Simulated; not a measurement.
## Mending a single-point calculation on Ti

System: Ti (C2/c, 6 atoms in the cell).
Method of run 1: DFT, PBE, plane waves, PAW, PAW set soft_1.

The structure derives from a Materials Project entry. Text and figures count atoms from 1; the logs count them from 0 in places.

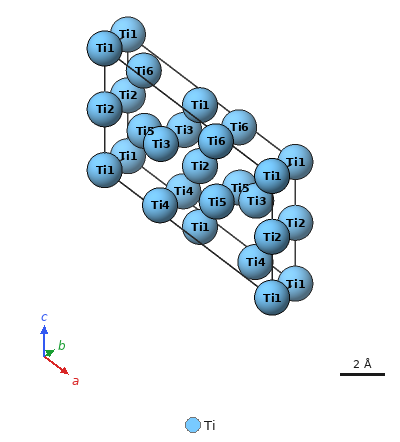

**Figure 1.** The structure (spheres-only view of the cell 2 times as large as that of the calculation, set on its symmetry axes, seen slightly off an axis; atoms are numbered from 1 in the order of the input).

**Input file, run 1**
```yaml
crystal:
  lattice:
    - [-4.5790987815, 0.0, 0.0]
    - [-2.2895493907, 3.9656158712, 2.8317615652]
    - [-2.2895493907, 3.9656158712, -2.8317615652]
  atoms:
    - { symbol: Ti, position: [0.0, 0.0, 0.0] }
    - { symbol: Ti, position: [0.0, 0.5, 0.5] }
    - { symbol: Ti, position: [0.685272948, 0.5624982458, 0.1041684208] }
    - { symbol: Ti, position: [0.6480603854, 0.0624982458, 0.6041684208] }
    - { symbol: Ti, position: [0.3519396146, 0.4375017542, 0.8958315792] }
    - { symbol: Ti, position: [0.314727052, 0.9375017542, 0.3958315792] }
basis:
  ecutwfc: "30 meV"
kpoints:
  mp_grid: { grid: [10, 10, 10] }
hamiltonian:
  xc: pbe
  pseudopotentials: { kind: paw, paw: { folder: soft_1 } }
scf:
  occupations: { method: gaussian, width: 0.15 }
  max_iter: 60
output:
  forces: true
  eigenvalues: true
  stress: true
```

Launched with:
```bash
dft run input.yaml --threads 4 --pin off --max-ram 8192MiB --backend cpu --events-out ev --progress --plain --runs-dir out
```

Hardware: 4 threads of Intel Xeon (Sapphire Rapids), 32 GiB of memory available, shared host.

**Output (run 1)**
```
Error: inconsistent input (basis.ecutwfc, kpoints): the smallest per-k basis holds n_pw = 0 plane waves (k-point 1, counted from 0 among those solved) but the deck needs at least 37 band(s) per channel, and no run solves more bands than the smallest per-k basis has plane waves; raise basis.ecutwfc until the smallest per-k basis, which caps the automatic band count, holds at least 37 plane waves
```

### Diagnose this run and give a change of the input that cures it.

This input holds a deliberate fault: a cutoff in the wrong unit (`basis.ecutwfc`). The program refused the input: “inconsistent input (basis.ecutwfc, kpoints): the smallest per-k basis holds n_pw = 0 plane waves (k-point 1, counted from 0 among those solved) but the deck needs at least 37 band(s) per channel, and no run solves more bands than the smallest per-k basis has plane waves …”

A run of the same system that converges differs from this input as follows (lines with − go, lines with + come):
```diff
-  ecutwfc: "30 meV"
+  ecutwfc: 520.0
-  max_iter: 60
```

**Output, shortened to warnings, some set-up lines, iterations and results (run 2)**
```
Basis set: ecut = 520 eV, 2749 PW (Γ), exchange–correlation on 72×90×90 points (8 copies of the dense FFT grid, shifted against one another)
Symmetry: 4 space group operations
k-points: 282 of 1000
Initial density: superposition of atomic densities (chi_scale 0.1, normalization cell)
[...]
SCF iter   1: F=—  HF=-14999.221852 eV  |F-HF|=—  |Δ(HF+E_count)|=         —  Δρ=5.98e-2  dr2=4.12e0  ethr=3.10e-3  ⟨swp⟩=6.0  Hψ=43111  notcnv=0
SCF iter   2: F=—  HF=-14998.211821 eV  |F-HF|=—  |Δ(HF+E_count)|=    1.01e0  Δρ=2.64e-2  dr2=8.43e-1  ethr=3.10e-3  ⟨swp⟩=3.0  Hψ=21505  notcnv=0  defer=231
SCF iter   3: F=—  HF=-14997.975428 eV  |F-HF|=—  |Δ(HF+E_count)|=   2.36e-1  Δρ=6.16e-3  dr2=3.89e-2  ethr=1.17e-3  ⟨swp⟩=2.2  Hψ=17310  notcnv=0  defer=230
SCF iter   4: F=—  HF=-14997.975702 eV  |F-HF|=—  |Δ(HF+E_count)|=   2.73e-4  Δρ=1.92e-3  dr2=5.63e-3  ethr=5.40e-5  ⟨swp⟩=2.1  Hψ=17101  notcnv=0  defer=227
SCF iter   5: F=—  HF=-14997.975442 eV  |F-HF|=—  |Δ(HF+E_count)|=   2.59e-4  Δρ=5.54e-4  dr2=3.95e-4  ethr=7.82e-6  ⟨swp⟩=1.4  Hψ=12496  notcnv=0  defer=224
SCF iter   6: F=—  HF=-14997.975451 eV  |F-HF|=—  |Δ(HF+E_count)|=   8.47e-6  Δρ=1.38e-4  dr2=3.54e-5  ethr=5.49e-7  ⟨swp⟩=2.0  Hψ=14968  notcnv=0  defer=224
SCF iter   7: F=—  HF=-14997.975474 eV  |F-HF|=—  |Δ(HF+E_count)|=   2.35e-5  Δρ=2.22e-5  dr2=6.33e-7  ethr=4.92e-8  ⟨swp⟩=1.8  Hψ=13305  notcnv=0  defer=224
SCF iter   8: F=—  HF=-14997.975474 eV  |F-HF|=—  |Δ(HF+E_count)|=   1.05e-8  Δρ=8.01e-6  dr2=1.24e-7  ethr=1.39e-10  ⟨swp⟩=9.3  Hψ=48512  notcnv=0
SCF iter   9: F=-14997.975474 eV  HF=-14997.975474 eV  |F-HF|=1.39e-9  |Δ(HF+E_count)|=   8.70e-9  Δρ=1.34e-6  dr2=2.05e-9  ethr=1.39e-10  ⟨swp⟩=3.0  Hψ=31441  notcnv=0
SCF 1 converged in 9 iterations: F = -14997.975474 eV  dr2 = 2.05e-9
SCF converged after 9 iterations
Free energy (F): -14997.975474 eV
Harris-Foulkes:  -14997.975474 eV  (|F-HF|=1.39e-9)
Internal energy: -14997.905397 eV  (E = F + TS)
E sigma→0 (E₀):  -14997.940436 eV
Entropy (-TS):   -0.070077 eV (-11.680 meV/atom)
Fermi energy:    13.338717 eV
--- Per-component energies (eV) ---
  E_band       = -937.490004
  E_kinetic    = 1688.617114
  E_local      = -5213.074172  (includes V_loc(G=0)·N_el)
  E_nonlocal   = 363.918234
  E_hartree    = 2070.519020
  E_xc         = -697.407402
  E_vxc        = -873.356292  (∫ρ·V_xc dr)
  E_paw        = -6253.753786  (= ΣΔE_a)
  E_vpaw       = -1044.631373  (= ΣTr[D̂ρ^β])
  E_aug_tail   = -0.000173  (compensation charges beyond the density's cutoff)
  E_ewald      = -6956.724232
  E_smearing   = -0.070077  (= −TS)
  E_closure    = -0.000000  (closes the sum)
  Σ components = -14997.975474   (vs F -14997.975474, Δ=0.00e0)
--- Forces (eV/Å), atoms counted from 1 ---
  atom   1  Ti     0.08600694    -0.00000000    -0.00000000
  atom   2  Ti    -0.08600694     0.00000000     0.00000000
  atom   3  Ti     0.10591549    -0.06827159     0.34900116
  atom   4  Ti    -0.10591549    -0.06827159     0.34900116
  atom   5  Ti     0.10591549     0.06827159    -0.34900116
  atom   6  Ti    -0.10591549     0.06827159    -0.34900116
  max |Σ_I F_I| component: 1.39e-17 eV/Å
--- Stress (GPa, compression-positive) ---
        0.360746      -0.000000      -0.000000
       -0.000000      -0.398661      -0.063993
       -0.000000      -0.063993       0.496131
  P = ⅓ Tr σ = 0.1527 GPa (1.527 kbar)
```

**The two runs side by side**

| quantity | run 1 | run 2 |
| --- | --- | --- |
| outcome | refused | converged |
| free energy per atom (eV) | – | −2499.6626 |
| gap on the mesh (eV) | – | 0.00 |
| pressure (GPa) | – | 0.15 |
| volume per atom (Å³) | – | 17.14 |
| largest force (eV/Å) | – | 0.371 |
| SCF iterations | – | 9 |
| irreducible k-points | – | 282 |
| plane waves at Γ | – | 2749 |
